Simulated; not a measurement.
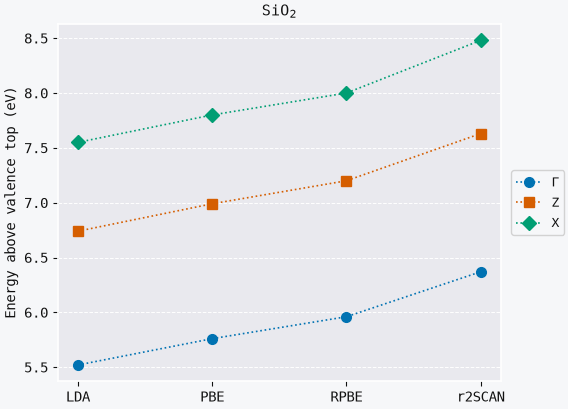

Lowest conduction level at each named k point, counted from the valence-band top at Γ, by several methods on one cell of SiO₂, space group P4_12_12, 12 atoms in the cell; a = 4.982 Å, c = 6.963 Å (tetragonal axes). All runs are without spin-orbit coupling and carry no moments. The cell is at 6 GPa in PBE.

Does r2SCAN shift these levels rigidly from PBE?

The shifts are +0.61 eV at Γ, +0.64 eV at Z and +0.68 eV at X, and at points that aren't plotted +0.81 eV (R), +0.70 eV (M) and +0.71 eV (A): over the named points that both runs hold, a spread of 0.20 eV on a mean of 0.69 eV, so one shift describes them only roughly.

How do the methods rank at Γ?

From low to high: LDA 5.52, PBE 5.76, RPBE 5.96, r2SCAN 6.37 eV.

Do the methods agree on which of these conduction levels is lowest?

Yes: all put it at Γ.

| method | program | Γ (eV) | Z (eV) | X (eV) |
| --- | --- | --- | --- | --- |
| LDA | unnamed code | 5.52 | 6.74 | 7.55 |
| PBE | unnamed code | 5.76 | 6.99 | 7.80 |
| RPBE | unnamed code | 5.96 | 7.20 | 8.00 |
| r2SCAN | unnamed code | 6.37 | 7.63 | 8.48 |

Settings. LDA: built-in PAW, 6×6×4 k mesh, 420 eV cutoff, Fermi-Dirac smearing of 0.05 eV. PBE: built-in PAW, 8×8×6 k mesh, 420 eV cutoff, Fermi-Dirac smearing of 0.05 eV. RPBE: built-in PAW, 6×6×4 k mesh, 420 eV cutoff, Fermi-Dirac smearing of 0.05 eV. r2SCAN: built-in PAW, 6×6×4 k mesh, 500 eV cutoff, Fermi-Dirac smearing of 0.05 eV.

These are four of the 7 methods that were run on this cell. The cell was measured hot, at 340 K. LDA, GGA and most meta-GGA functionals understate gaps. The usual form of SiO2 is α-quartz. LDA, RPBE and r2SCAN: the PAW data sets were made with another functional.

Wall-clock times with 12 atoms in the input: PBE single point, 8.6 s; RPBE band structure, 22 s; LDA band structure, 46 s; r2SCAN band structure, 68 s. They ran on 4 threads of Arm Neoverse V2 or Intel Xeon at 2.5 GHz (Skylake/Cascade Lake). Launch command: `dft run input.yaml --threads 4 --pin off --max-ram 11264MiB --backend cpu --events-out ev --progress --plain --runs-dir out`. This isn't a like-for-like benchmark. The hosts were shared, and the program was a development build.
